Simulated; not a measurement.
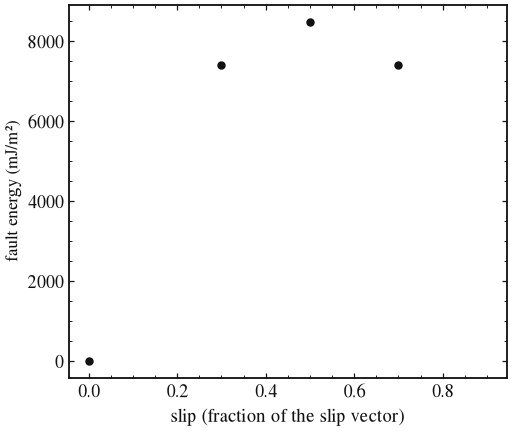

The figure shows the fault energy against slip for Al₃GaN₄, space group P-43m (No. 215).

Structure:
```yaml
crystal:
  lattice:
    - [0.00000, -4.40124, 0.00000]
    - [0.00000, 0.00000, -4.40124]
    - [8.80247, 0.00000, 0.00000]
  atoms:
    - { symbol: Al, position: [0.50000, 0.00000, 0.93890] }
    - { symbol: Al, position: [0.50000, 0.00000, 0.43890] }
    - { symbol: Al, position: [0.00000, 0.50000, 0.93890] }
    - { symbol: Al, position: [0.00000, 0.50000, 0.43890] }
    - { symbol: Al, position: [0.50000, 0.50000, 0.18890] }
    - { symbol: Al, position: [0.50000, 0.50000, 0.68890] }
    - { symbol: Ga, position: [0.00000, 0.00000, 0.18890] }
    - { symbol: Ga, position: [0.00000, 0.00000, 0.68890] }
    - { symbol: N, position: [0.25554, 0.74446, 0.06113] }
    - { symbol: N, position: [0.25554, 0.74446, 0.56113] }
    - { symbol: N, position: [0.74446, 0.25554, 0.06113] }
    - { symbol: N, position: [0.74446, 0.25554, 0.56113] }
    - { symbol: N, position: [0.25554, 0.25554, 0.81667] }
    - { symbol: N, position: [0.25554, 0.25554, 0.31667] }
    - { symbol: N, position: [0.74446, 0.74446, 0.81667] }
    - { symbol: N, position: [0.74446, 0.74446, 0.31667] }
```

How it was computed, with an electronic-structure code: rigid slide of a crystal across a plane by tilting cell vector c, one fault a cell, unrelaxed, by plane-wave density functional theory with PAW datasets, free energies less that of the undisturbed cell; scalar-relativistic. Level: r2SCAN, no spin polarisation.

- wave cutoff: 500 eV
- k mesh: 5×5×3
- occupations: Gaussian
- smearing width: 0.05 eV
- k shift: (0, 0, 0) (mesh steps)
- start: relaxed
- height of the cut: 0 (fraction of cell vector c)
- slip vector: (1, 0) (multiples of cell vectors a and b)

The points at slip 0.6, 0.7, 0.8 and 0.9 follow from computed ones by symmetry.

The points at slip 0.1, 0.2, 0.4, 0.6, 0.8 and 0.9 are left out of the plot. What values does the calculation give there?

```csv
slip (fraction of the slip vector),fault energy (mJ/m²)
0.1,1504.9
0.2,4891.2
0.4,8270.3
0.6,8270.3
0.8,4891.2
0.9,1504.9
```

Caveats: gap closes along the scan on a mesh chosen for the insulator; odd k mesh can miss points on the zone edge.

Timing: 6 of the runs behind this (r2SCAN single point; inputs of 16 atoms) took 19 to 70 s of wall time each (median 44 s), on 2 threads of Arm Neoverse V2. Launch command: `dft run input.yaml --threads 2 --pin off --max-ram 5120MiB --backend cpu --events-out ev --progress --plain --runs-dir out`. The hosts were shared with other jobs. The program was a development build.
